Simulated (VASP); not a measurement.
**A series of single points on BaO**

System: BaO (2 atoms in the cell).
Method: Kohn-Sham DFT of a periodic cell, PBE, VASP PAW PBE potentials, recommended, no spin polarisation (VASP 6.6.1).

The 7 runs differ only in the geometry, by an even scaling of the cell at fixed fractional positions. The structure derives from an entry of the Crystallography Open Database.

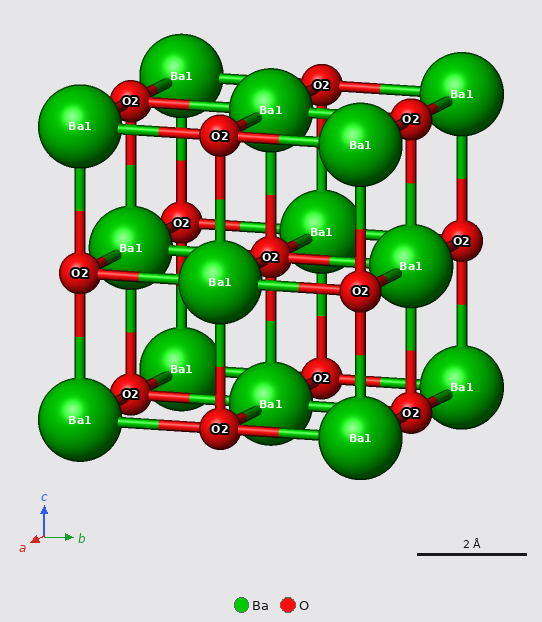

Figure 1. The structure of run 4 (ball-and-stick view of the cell 4 times as large as that of the calculation, set on its symmetry axes, seen slightly off an axis; atoms are numbered from 1 in the order of the input).

**INCAR of run 4**
```
PREC     = Accurate       # precision mode
ENCUT    = 520            # plane-wave cutoff, eV
EDIFF    = 1E-7           # SCF threshold, eV
ISMEAR   = -1             # smearing method
SIGMA    = 0.05           # smearing width, eV
LREAL    = F              # projectors in reciprocal space
LASPH    = T              # aspherical terms in the spheres
NELM     = 100            # most SCF steps
ALGO     = Normal         # electronic algorithm
ISIF     = 2              # what is computed and relaxed
LWAVE    = F              # write WAVECAR
LCHARG   = F              # write CHGCAR
GGA      = PE             # functional
NBANDS   = 15             # bands
```

**KPOINTS of run 4**
```
Automatic mesh
0
Gamma
  8 8 8
```

**POSCAR of run 4**
```
BaO
1.0
    0.0000000000      2.7500000000      2.7500000000
    2.7500000000      0.0000000000      2.7500000000
    2.7500000000      2.7500000000      0.0000000000
Ba O
1 1
Direct
    0.0000000000      0.0000000000      0.0000000000
    0.5000000000      0.5000000000      0.5000000000
```

Command:
```bash
cat potpaw_PBE.64/Ba_sv/POTCAR potpaw_PBE.64/O/POTCAR > POTCAR
mpirun -np 1 vasp_std > vasp.out
```

Run 2 has the same physical settings and fractional positions; its lattice vectors (Å) are:
```
   0.000000    2.712833    2.712833
   2.712833    0.000000    2.712833
   2.712833    2.712833    0.000000
```

**Results, with one run withheld**

| run | volume per atom (Å³) | free energy per atom, from the lowest run given (meV) | pressure (GPa) | gap on the mesh (eV) |
| --- | --- | --- | --- | --- |
| 1 | 19.549 | 81.85 | 11.27 | 1.65 |
| 2 | 19.965 | ? | ? | ? |
| 3 | 20.381 | 34.94 | 6.78 | 1.82 |
| 4 | 20.797 | 19.64 | 4.88 | 1.90 |
| 5 | 21.213 | 9.01 | 3.17 | 1.97 |
| 6 | 21.629 | 2.61 | 1.63 | 2.03 |
| 7 | 22.045 | 0.00 | 0.25 | 2.09 |

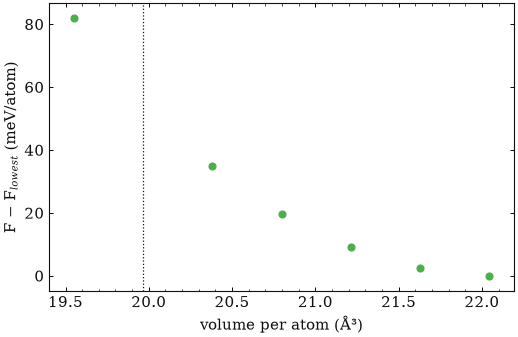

Figure 2. Free energy per atom of the runs given; the dotted line marks run 2.

Fit the runs given and predict run 2.

A cubic polynomial in V^(−2/3) (the Birch–Murnaghan form), fitted to the 6 runs given, misses them by at most 0.01 meV per atom. With x = V^(−2/3) − 0.13176 Å⁻², it reads F = 16.344 + 6661.3 x + 6.8253e+05 x² + 1.6613e+06 x³ (meV per atom). At run 2 it gives 55.48 meV per atom, and the run itself gives 55.50. The slope of the fit gives a pressure −dF/dV of 8.99 GPa there, and the run prints 8.91 GPa. The two needn't agree exactly: the fit is approximate, and the printed stress carries an error of its own. The fit has no minimum inside this range. The gap on the mesh goes, without turning, from 1.65 eV in run 1 to 2.09 eV in run 7; run 2 has 1.74 eV. These are gaps of this functional on this mesh, which can miss the band edges; they aren't the measured gap.

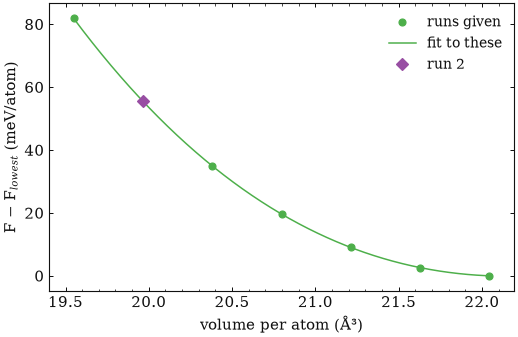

Figure 3. The fit and the withheld run.

**OSZICAR and lines of OUTCAR (run 2)**
```
N       E                     dE             d eps       ncg     rms          rms(c)
DAV:   1     0.772001217611E+02    0.77200E+02   -0.78799E+03   870   0.989E+02
DAV:   2    -0.107645110223E+02   -0.87965E+02   -0.77329E+02  1178   0.203E+02
DAV:   3    -0.143129740078E+02   -0.35485E+01   -0.35270E+01  1102   0.413E+01
DAV:   4    -0.143524652393E+02   -0.39491E-01   -0.39468E-01  1073   0.436E+00
DAV:   5    -0.143532887885E+02   -0.82355E-03   -0.82355E-03   996   0.528E-01    0.990E+00
DAV:   6    -0.119216588110E+02    0.24316E+01   -0.85123E+00   905   0.228E+01    0.641E+00
DAV:   7    -0.117205910940E+02    0.20107E+00   -0.56864E-01  1004   0.607E+00    0.245E+00
DAV:   8    -0.116964821654E+02    0.24109E-01   -0.91697E-02  1059   0.308E+00    0.521E-01
DAV:   9    -0.116973739547E+02   -0.89179E-03   -0.82449E-03  1024   0.864E-01    0.156E-01
DAV:  10    -0.116984803913E+02   -0.11064E-02   -0.22584E-03   926   0.375E-01    0.454E-02
DAV:  11    -0.116984610476E+02    0.19344E-04   -0.16192E-04  1080   0.114E-01    0.225E-02
DAV:  12    -0.116984674697E+02   -0.64221E-05   -0.22961E-05   954   0.438E-02    0.394E-03
DAV:  13    -0.116984673793E+02    0.90408E-07   -0.14008E-06  1136   0.103E-02    0.165E-03
DAV:  14    -0.116984674843E+02   -0.10500E-06   -0.41165E-07   968   0.577E-03    0.768E-04
DAV:  15    -0.116984674857E+02   -0.14134E-08   -0.31756E-08   589   0.152E-03
   1 F= -.11698467E+02 E0= -.11698467E+02  d E =-.877689E-09
[... from OUTCAR:]
  free energy    TOTEN  =       -11.69846749 eV
  energy without entropy =      -11.69846748  energy(sigma->0) =      -11.69846749
 E-fermi :   3.2269     XC(G=0):  -9.9098     alpha+bet :-12.5645
  free  energy   TOTEN  =       -11.6984674857 eV
  energy  without entropy=      -11.6984674848  energy(sigma->0) =      -11.69846749
```

Wall times with 2 atoms in the input: PBE single point, 16 s; PBE equation of state (6 runs), 19 to 28 s each. They ran on one MPI rank of Intel Xeon Platinum 8559C (Emerald Rapids). Each time covers all that its run computed. The hosts were shared, so the times are rough.
